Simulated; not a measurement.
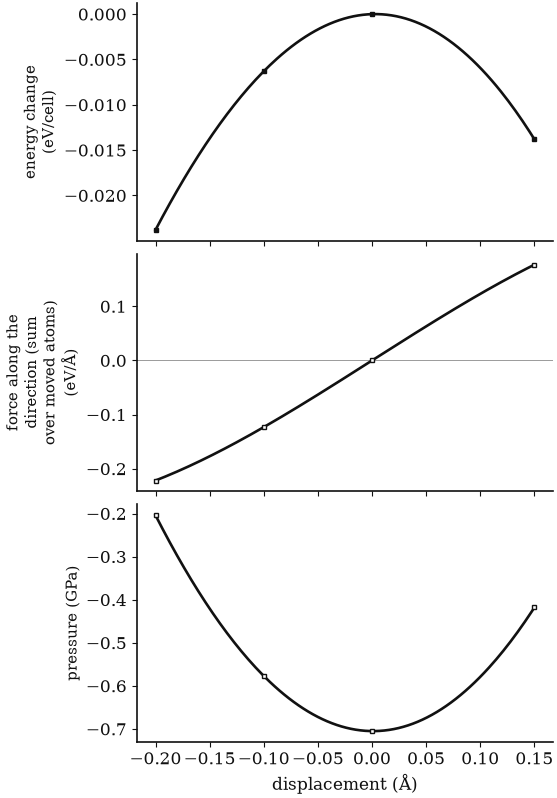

The picture above shows the energy change, force along the direction (sum over moved atoms) and pressure against displacement for SnTe, space group Pm-3m (No. 221).

Structure:
```
CELL_PARAMETERS angstrom
3.90470 0.00000 0.00000
0.00000 3.90470 0.00000
0.00000 0.00000 3.90470
ATOMIC_POSITIONS crystal
Sn 0.00000 0.00000 0.00000
Te 0.50000 0.50000 0.50000
```

How it was computed, with an electronic-structure code: all atoms of one element of a crystal moved along a line, all else fixed, by plane-wave density functional theory with PAW datasets, free energies less that of the undisturbed cell, pressure positive in compression; scalar-relativistic. Level: r2SCAN, no spin polarisation.

| setting | value |
| --- | --- |
| wave cutoff | 500 eV |
| k mesh | 12×12×12 |
| occupations | Gaussian |
| smearing width | 0.15 eV |
| k shift | (0, 0, 0) (mesh steps) |
| start | as given |
| moved element | Te |
| direction | (0, 0, 1) (Cartesian unit vector) |

Q: Is the given structure stable along this path?

A: No: the energy falls on both sides, so the starting structure is a maximum along this path and is unstable to this distortion.

Q: Where does the curve of the energy change have its lowest point?

A: The lowest computed point is at displacement −0.20 Å (−0.0238 eV/cell), at the edge of the range, so the minimum may lie beyond it; the curve passes over a maximum at 0.00 Å (0.0000 eV/cell).

Keep in mind: reference crystal is not relaxed.

Time and hardware: 4 of the runs behind this (r2SCAN single point; inputs of 2 atoms) needed 8.1 to 29 s of wall time each, on one thread (processor not recorded). The program was a development build.
